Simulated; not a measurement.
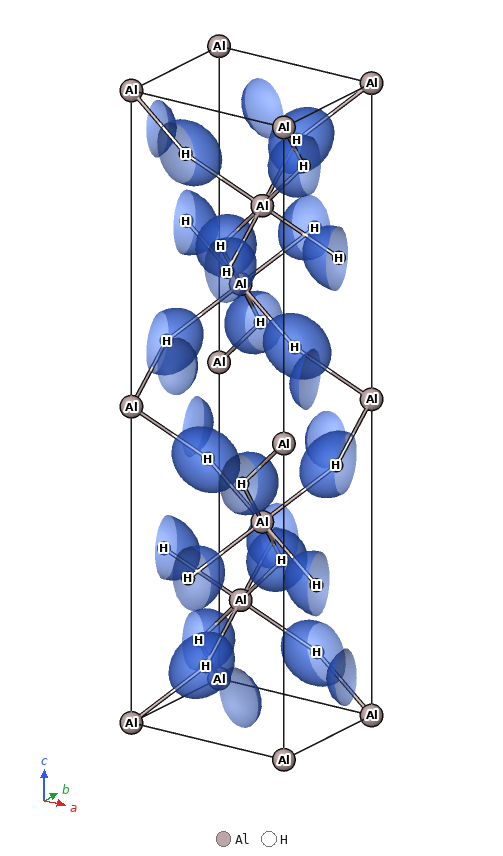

Figure. AlH₃. Bonding charge density, ρ(crystal) − Σ ρ(neutral atoms): blue surfaces at +0.1, none at −0.1 e/Å³, in the conventional cell seen slightly off an axis (the regions close to the nuclei are left out). Cores are masked to 0.8 Å (Al) and 0.4 Å (H).

Space group R-3c.

Level of theory: DFT PBE, scalar-relativistic, plane waves, PAW.

In a PAW calculation such maps are meaningful between the atoms, not at the nuclei.

```
CELL_PARAMETERS angstrom
4.44930 0.00000 0.00000
-2.22465 3.85321 0.00000
0.00000 0.00000 11.80370
ATOMIC_POSITIONS crystal
Al 0.66667 0.33333 0.83333
Al 0.00000 0.00000 0.50000
Al 0.33333 0.66667 0.16667
Al 0.66667 0.33333 0.33333
Al 0.33333 0.66667 0.66667
Al 0.00000 0.00000 0.00000
H 0.62800 0.00000 0.75000
H 0.96133 0.66667 0.41667
H 0.29467 0.33333 0.08333
H 0.33333 0.29467 0.41667
H 0.00000 0.62800 0.75000
H 0.66667 0.96133 0.08333
H 0.70533 0.03867 0.41667
H 0.37200 0.37200 0.75000
H 0.03867 0.70533 0.08333
H 0.70533 0.66667 0.91667
H 0.37200 0.00000 0.25000
H 0.03867 0.33333 0.58333
H 0.33333 0.03867 0.91667
H 0.66667 0.70533 0.58333
H 0.00000 0.37200 0.25000
H 0.96133 0.29467 0.91667
H 0.62800 0.62800 0.25000
H 0.29467 0.96133 0.58333
```

What does the deformation density say about the bonding?

Answer. Al–H (1.72 Å): Δρ is +0.04 e/Å³ at the midpoint (close to a masked core, so read it with care).
Over the whole cell, outside the masked cores, the largest gain lies at the edge of the masked core of H, and the largest loss lies at the edge of the masked core of Al.
In all about 0.19 e an atom is rearranged against the free atoms.
Bader charges: Al +2.30 and H −0.77 e.

Run time: 33 s on 2 threads of Arm Neoverse V2, on a shared host, peak memory 0.46 GiB.
